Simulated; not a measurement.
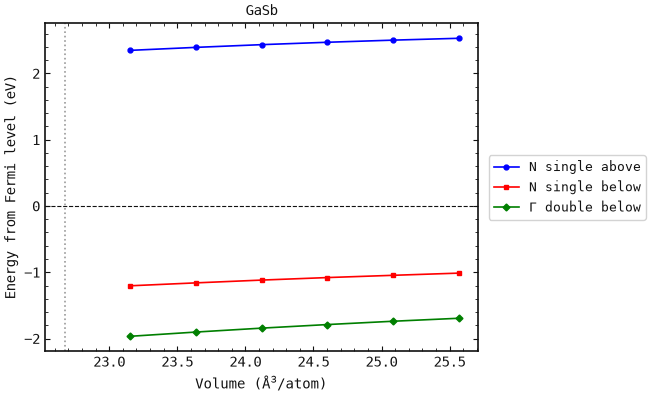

Levels at named k points against volume, from the Fermi level of each run. Each is named by its point, its degeneracy (spin aside) and its side of the Fermi level at the middle volume, where it is the nearest level on that side. One run is left out (dotted line).

System: GaSb, space group I-4m2, 2 atoms in the primitive cell. The cell is scaled at fixed shape and fractional positions; at the middle volume, a = 5.507 Å, c = 3.181 Å (tetragonal axes). Method: PBE, built-in PAW, no spin polarisation, no spin-orbit coupling, 10×10×10 k mesh, 420 eV cutoff, Fermi-Dirac smearing of 0.05 eV.

```
       volume  N single above (eV)  N single below (eV)  Γ double below (eV)
23.15 Å³/atom                 2.35                −1.20                −1.97
23.64 Å³/atom                 2.39                −1.16                −1.90
24.12 Å³/atom                 2.43                −1.12                −1.84
24.60 Å³/atom                 2.47                −1.08                −1.79
25.08 Å³/atom                 2.50                −1.05                −1.74
25.57 Å³/atom                 2.53                −1.01                −1.69
```

Question: Estimate the levels at 22.67 Å³/atom.

Answer: Fits against the logarithm of the volume give +2.32 eV for N single above, −1.24 eV for N single below and −2.02 eV for Γ double below. The run gives +2.30, −1.25 and −2.04 eV; the largest miss is 0.02 eV.

Spin-orbit coupling is left out, which matters for Sb. The usual form of GaSb is zincblende. The Fermi level is that of this mesh and smearing. The pressure runs from 4 to −3 GPa along the series.

Time and hardware: 7 timed runs behind this (PBE single point; inputs of 2 atoms) took 4.7 to 6.3 s of wall time each (median 5.1 s), on 2 threads of Arm Neoverse V1. Launch command: `dft run input.yaml --threads 2 --pin off --max-ram 5120MiB --backend cpu --events-out ev --progress --plain --runs-dir out`. The hosts were shared, so the times are rough. The program was a development build.
